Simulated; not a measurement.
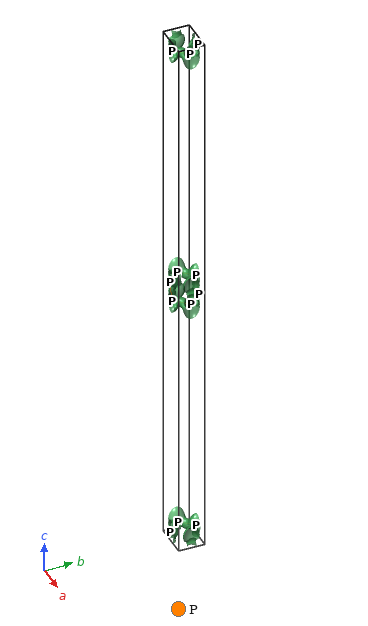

P. Isosurface of the electron localisation function at 0.7 (green), seen at an oblique angle. Core shells and regions of very low density are left out. Sticks mark near contacts.

Space group P2/m; a cell that goes back to a database of computed crystals (as listed there, or changed since), not necessarily the ambient phase.

All numbers below come from DFT PBEsol, scalar-relativistic, plane waves, PAW.

Core electrons are frozen (PAW), and the valence fields are smoothed inside the atomic spheres.

The calculation's input:

```
crystal:
  lattice:
    - [-3.2843671164, 0.0, 0.0]
    - [0.0, 0.0, -4.4369101505]
    - [0.0, -69.7494942429, 0.0]
  atoms:
    - { symbol: P, position: [0.0, 0.4173798676, 0.0151561881] }
    - { symbol: P, position: [0.0, 0.4106190123, 0.5151619505] }
    - { symbol: P, position: [0.0, 0.5893809877, 0.4848380495] }
    - { symbol: P, position: [0.0, 0.5826201324, 0.9848438119] }
    - { symbol: P, position: [0.5, 0.9241407229, 0.4848495743] }
    - { symbol: P, position: [0.5, 0.9173798676, 0.9848438119] }
    - { symbol: P, position: [0.5, 0.0826201324, 0.0151561881] }
    - { symbol: P, position: [0.5, 0.0758592771, 0.5151504257] }
basis:
  ecutwfc: 420
kpoints:
  mp_grid: { grid: [8, 6, 1] }
hamiltonian:
  xc: pbesol
scf:
  occupations: { method: gaussian, width: 0.05 }
output:
  forces: true
  stress: true
  eigenvalues: true
  write_density: true
  write_potential: true
  elf: true
  volumetric_format: npy
```

Run with:

```sh
dft run input.yaml --threads 2 --pin off --max-ram 5120MiB --backend cpu --events-out ev --progress --plain --runs-dir out
```

Below, planes, directions and counts refer to the conventional cell (a = 4.44 Å, b = 3.28 Å, c = 69.75 Å, α = 90.00°, β = 90.00°, γ = 90.00°).

What do the ELF domains correspond to?

The surface consists of sheets that run through the cell in two directions, counted in one cell of 8 atoms. Any copies at cell faces, edges or corners count once. There are no localised bonds or lone pairs at this value. Along the contacts the grid gives the following. P–P (2.21 Å): the ELF peaks at about 0.90 between the atoms: localised, covalent bonding. P–P (2.26 Å): the ELF peaks at about 0.90 between the atoms; a shared electron pair.

Does the calculation give a band gap?

It is gapped, with a Kohn–Sham gap of 0.70 eV on the k-point mesh (the band edges may lie off the mesh, which would make the gap smaller).

Time and hardware: the PBEsol single point behind this (8 atoms in its input) took 19 s of wall time on 2 threads of AMD EPYC 7R43 (Zen 3), with a peak memory of 1.2 GiB. The host was shared, so the time is rough. The program was a development build.
